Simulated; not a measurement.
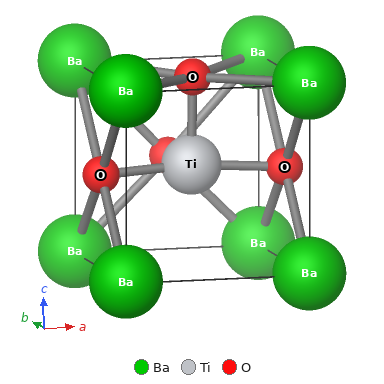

System: BaTiO₃, space group Amm2 (No. 38). The picture shows the cell.

The given structure:
```xyz
5
Lattice="4.0082 0.0000 0.0000 0.0000 2.8733 2.8859 0.0000 -2.8733 2.8859" Properties=species:S:1:pos:R:3 pbc="T T T"
Ba    0.0000    0.0000    0.0466
Ti    2.0041    0.0000    2.9997
O     0.0000    0.0000    2.8376
O     2.0041   -1.4056    4.2619
O     2.0041    1.4056    4.2619
```

Method: homogeneous strain of a crystal along one Voigt pattern with engineering shear, fractional coordinates fixed, by plane-wave density functional theory with PAW datasets, free energies less that of the undisturbed cell; scalar-relativistic. Level: PBE+U, no spin polarisation.

| setting | value |
| --- | --- |
| wave cutoff | 420 eV |
| k mesh | 6×6×6 |
| occupations | Gaussian |
| smearing width | 0.05 eV |
| k shift | (0, 0, 0) (mesh steps) |
| start | relaxed |
| strain pattern | (1, 1, 0, 0, 0, 0) (xx yy zz yz xz xy with engineering shear) |

Describe the result: the energy change and tensile stress summed over the strain pattern against strain. The strain takes the values −0.0200, −0.0150, −0.0100, −0.0050, 0.0000, 0.0050, 0.0100, 0.0150, 0.0175, 0.0200.

The energy rises on both sides of the starting structure, which is therefore the lowest of these points. The energy change is 13.61 meV/atom at strain −0.0200 and 12.22 meV/atom at 0.0200; the lowest computed point is at strain 0.0000 (0.00 meV/atom), in a single well. The tensile stress summed over the strain pattern rises from −17.3 GPa at strain −0.0200 to 14.0 GPa at 0.0200, and changes sign near 0.0000. The slope of tensile stress is 778 GPa.

| strain | energy change (meV/atom) | tensile stress summed over the strain pattern (GPa) |
| --- | --- | --- |
| −0.0200 | 13.61 | −17.3 |
| −0.0150 | 7.53 | −12.6 |
| −0.0100 | 3.27 | −8.2 |
| −0.0050 | 0.80 | −4.0 |
| 0.0000 | 0.00 | 0.0 |
| 0.0050 | 0.76 | 3.8 |
| 0.0100 | 3.12 | 7.4 |
| 0.0150 | 6.95 | 10.8 |
| 0.0175 | 9.40 | 12.4 |
| 0.0200 | 12.22 | 14.0 |

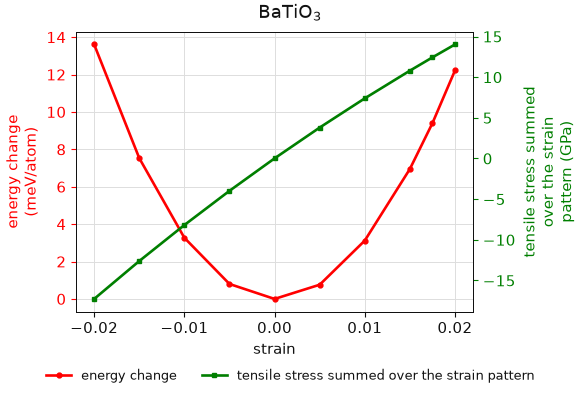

Time and hardware: 10 of the runs behind this (PBE+U single point; inputs of 5 atoms) took 14 to 17 s of wall time each (median 14 s), on one thread of Arm Neoverse V2. Launch command: `dft run input.yaml --threads 1 --pin off --max-ram 2560MiB --backend cpu --events-out ev --progress --plain --runs-dir out`. The hosts were shared, and the program was a development build.
